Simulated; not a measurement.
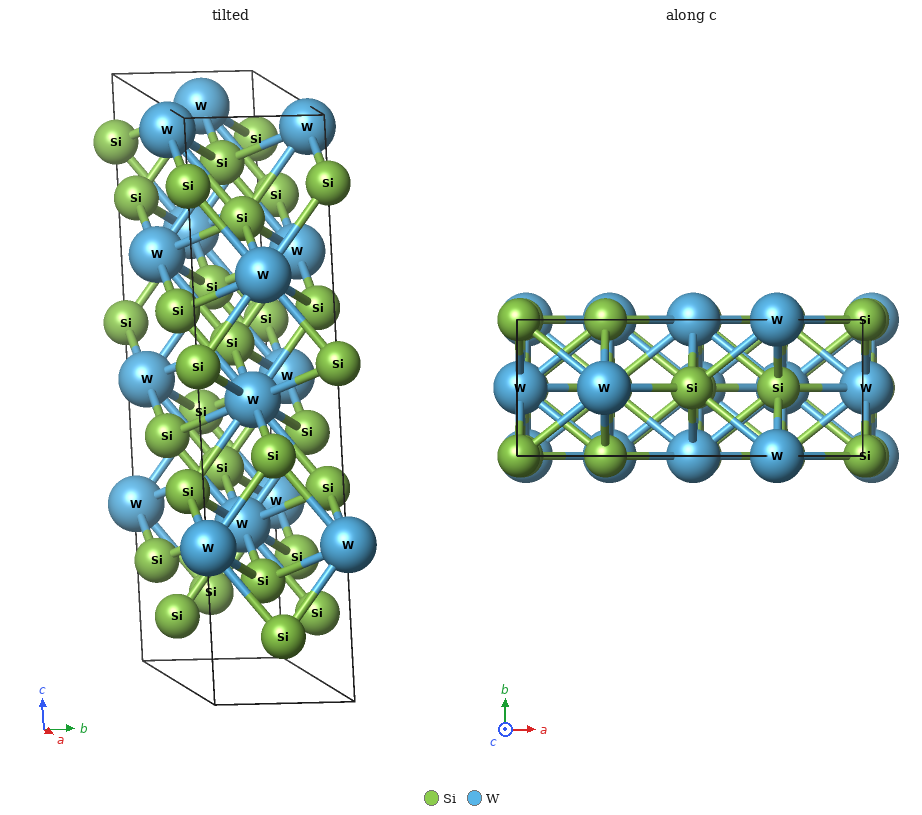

Shown here is a ball-and-stick view of the crystal, taken slightly off an axis and along the c axis. The lines enclose the conventional unit cell; boundary atoms appear with their images.

Lattice parameters: a = 8.50 Å, b = 3.23 Å, c = 13.44 Å, α = 90.00°, β = 105.53°, γ = 90.00°.

Connected in the drawing: Si–W up to 3.31 Å (cut-off distances).

### What is the formula unit?

Si₂W. The cell holds 16 Si, 8 W, counting shared atoms by their share.

### Which of the Bravais lattices applies?

Base-centred monoclinic.

### What is the topology of the bonding, in broad terms?

The bonds build a three-dimensional framework.

Provenance: a structure as deposited in the Crystallography Open Database. The crystal was then opened or pressed together across a cut. It went into a calculation with the program.

At this level of theory the run's own cell isn't at rest (stretched, at -6 GPa and forces up to 1.7 eV/Å), so its distances can differ from those at equilibrium, the more so the softer the solid.

The PBE single point behind this (12 atoms in its input) took 1.7 min of wall time on 2 threads of virtual AMD Turin (Zen 5), with a peak memory of 2.2 GiB. The host was shared, so the time is rough. The program was a development build.
